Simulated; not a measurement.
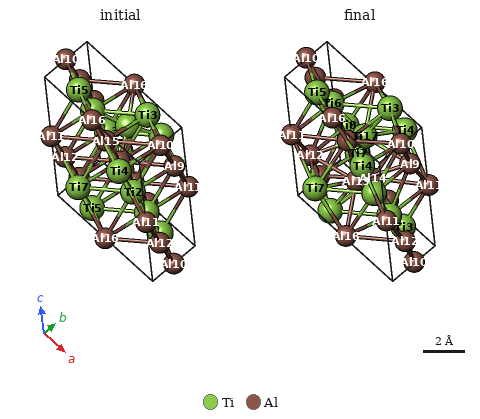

The structure of a defect cell of composition Ti9Al8 before (left) and after (right) a relaxation, at one scale.

Style: ball-and-stick. Shown: the cell of the calculation (origin shifted), slightly off an axis.

Case: Ti interstitial, charge +0, atoms relaxed.

Theory: DFT PBE, scalar-relativistic, plane waves, PAW.

Input file:
```yaml
crystal:
  lattice:
    - [5.6432814777, 0.0, 4.0782742132]
    - [0.0, -5.6432814777, -4.0782742132]
    - [0.0, 5.6432814777, -4.0782742132]
  atoms:
    - { symbol: Ti, position: [0.25, 0.5, 0.25] }
    - { symbol: Ti, position: [0.25, 0.25, 0.5] }
    - { symbol: Ti, position: [0.25, 0.75, 0.0] }
    - { symbol: Ti, position: [0.25, 0.0, 0.75] }
    - { symbol: Ti, position: [0.75, 0.25, 0.0] }
    - { symbol: Ti, position: [0.75, 0.5, 0.75] }
    - { symbol: Ti, position: [0.75, 0.0, 0.25] }
    - { symbol: Ti, position: [0.75, 0.75, 0.5] }
    - { symbol: Al, position: [0.5, 0.75, 0.75] }
    - { symbol: Al, position: [0.5, 0.5, 0.0] }
    - { symbol: Al, position: [0.5, 0.0, 0.5] }
    - { symbol: Al, position: [0.5, 0.25, 0.25] }
    - { symbol: Al, position: [0.0, 0.5, 0.5] }
    - { symbol: Al, position: [0.0, 0.75, 0.25] }
    - { symbol: Al, position: [0.0, 0.25, 0.75] }
    - { symbol: Al, position: [0.0, 0.0, 0.0] }
    - { symbol: Ti, position: [0.0103874293, 0.7370106184, 0.7395334477] }
basis:
  ecutwfc: 420
  xc_grid: 2
kpoints:
  mp_grid: { grid: [4, 4, 4], shift: [0.5, 0.5, 0.5] }
hamiltonian:
  xc: pbe
scf:
  occupations: { method: gaussian, width: 0.1 }
output:
  forces: true
  stress: false
  eigenvalues: true
  write_density: true
  write_potential: true
  elf: true
  volumetric_format: npy
relax:
  adjacent_minimum: "off"
  f_tol: 0.02
  max_steps: 60
```

Command:
```bash
dft run input.yaml --threads 4 --pin off --max-ram 10240MiB --backend cpu --events-out ev --progress --plain --runs-dir out
```

Question: Summarise the run.

Answer: The atom that moves furthest is Al13 (1.03 Å along [0 −1 −1]). By element the largest moves are Al 1.03 Å, Ti 0.56 Å. The cell stays as it was. Near-neighbour distances that change, for instance: Al13–Al16 4.078 → 2.925 Å, Ti3–Al13 2.853 → 4.002 Å, Al16–Ti17 2.178 → 2.860 Å, Al12–Ti17 3.451 → 2.854 Å. Over 9 geometry steps the energy falls by 5.717 eV per cell of the calculation. Largest force component: 11 eV/Å at the start, 0.017 eV/Å at the end.

Limits of the set-up: the periodic images lie only 7.0 Å apart, so the values are limited by the cell's size.

Timing: the PBE relaxation behind this (17 atoms in its input) took 2.9 min on 4 threads of virtual AMD Turin (Zen 5), with a peak memory of 1.2 GiB. The host was shared with other jobs. The program was a development build.
